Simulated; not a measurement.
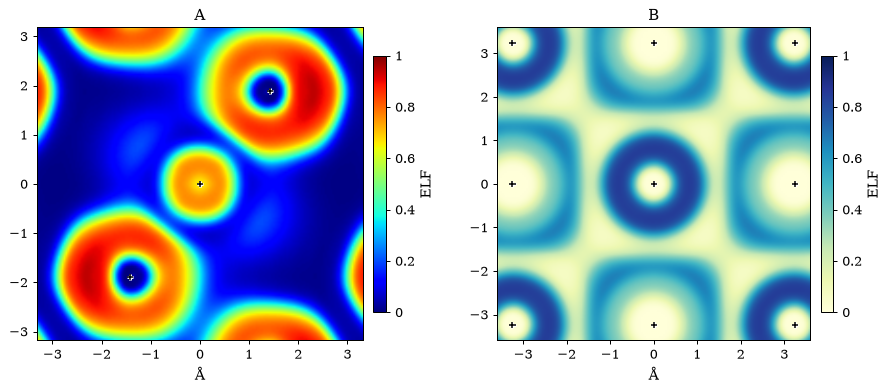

The electron localisation function of 2 systems, each on a plane through atoms (crosses mark nuclei in the plane).

These are results of Kohn-Sham DFT of a periodic cell, PBE, built-in PAW, not measurements.

System 1: LaSb, the (100) plane of the conventional cell. Space group Fm-3m.

```cif
data_structure
_symmetry_space_group_name_H-M 'P 1'
_symmetry_Int_Tables_number 1
_cell_length_a 6.4900
_cell_length_b 6.4900
_cell_length_c 6.4900
_cell_angle_alpha 90.000
_cell_angle_beta 90.000
_cell_angle_gamma 90.000
_cell_volume 273.36
loop_
_atom_site_label
_atom_site_type_symbol
_atom_site_fract_x
_atom_site_fract_y
_atom_site_fract_z
_atom_site_occupancy
La1 La 0.00000 0.00000 0.00000 1
La2 La 0.50000 0.50000 0.00000 1
La3 La 0.50000 0.00000 0.50000 1
La4 La 0.00000 0.50000 0.50000 1
Sb1 Sb 0.50000 0.00000 0.00000 1
Sb2 Sb 0.00000 0.50000 0.00000 1
Sb3 Sb 0.00000 0.00000 0.50000 1
Sb4 Sb 0.50000 0.50000 0.50000 1
```

System 2: VS2, the (110) plane of the conventional cell. Space group P-3m1; a cell that goes back to a database of computed crystals (as listed there, or changed since), not necessarily the ambient phase; spin-polarised.

```yaml
crystal:
  lattice:
    - [3.26967, 0.00000, 0.00000]
    - [-1.63483, 2.83161, 0.00000]
    - [0.00000, 0.00000, 5.93307]
  atoms:
    - { symbol: V, position: [0.00000, 0.00000, 0.00000] }
    - { symbol: S, position: [0.33333, 0.66667, 0.23938] }
    - { symbol: S, position: [0.66667, 0.33333, 0.76062] }
```

Q: Match each panel to its system.

A: Panel A is system 2, VS2: the plane holds V and S. V–S (2.36 Å): the ELF peaks at about 0.85 in the valence shell of S, 0.8 Å from its nucleus, and is about 0.50 at the midpoint. Panel B is system 1, LaSb: the plane holds La and Sb. La–Sb (3.25 Å): the ELF peaks at about 0.60 in the valence shell of Sb, 1.3 Å from its nucleus, and drops to about 0.25 between the two atoms: no localised pair shows between them.

Cost: of two timed runs behind this (PBE single point; inputs of 2 to 3 atoms), the shorter took 1.9 s of wall time and the longer 4.2 s, on 2 threads of AMD EPYC 7571 or AMD EPYC 9R45 (Zen 5). Launch command: `dft run input.yaml --threads 2 --pin off --max-ram 5632MiB --backend cpu --events-out ev --progress --plain --runs-dir out`. The hosts were shared with other jobs. The program was a development build.
